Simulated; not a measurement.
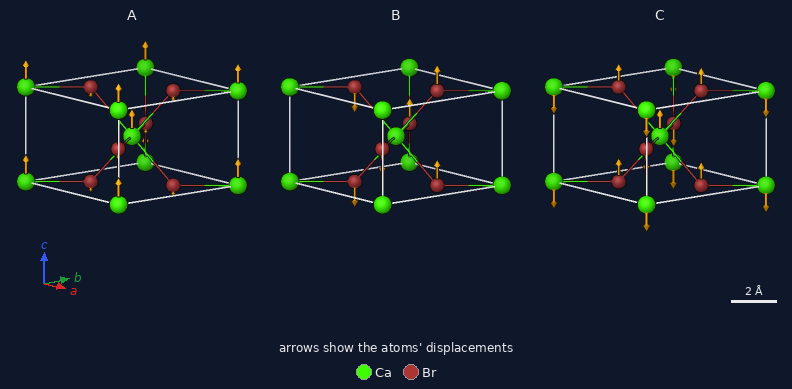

Modes of a crystal of CaBr2, space group Pnnm (No. 58), at the zone centre. Displacements are drawn as orange arrows; their common scale and sign are arbitrary. A ball-and-stick model of the cell of the calculation, seen from a free direction.

These are results of DFT PBE, scalar-relativistic, plane waves, PAW, not measurements.

Frequencies are those without the non-analytic (LO–TO) term.

Give the symmetry species and the selection rules of each.

Answer. A is B₁u, infrared-active by symmetry (171 cm⁻¹). B is B₂g, Raman-active by symmetry (91 cm⁻¹). C is A_u, silent by symmetry (neither infrared- nor Raman-active) (53 cm⁻¹). The crystal has a centre of inversion, so no mode is both.

Cost: the PBE phonon run behind this took 68 s (wall time) on 2 threads of Arm Neoverse V2, with a peak memory of 0.59 GiB. The host was shared, so the time is rough. The program was a development build.
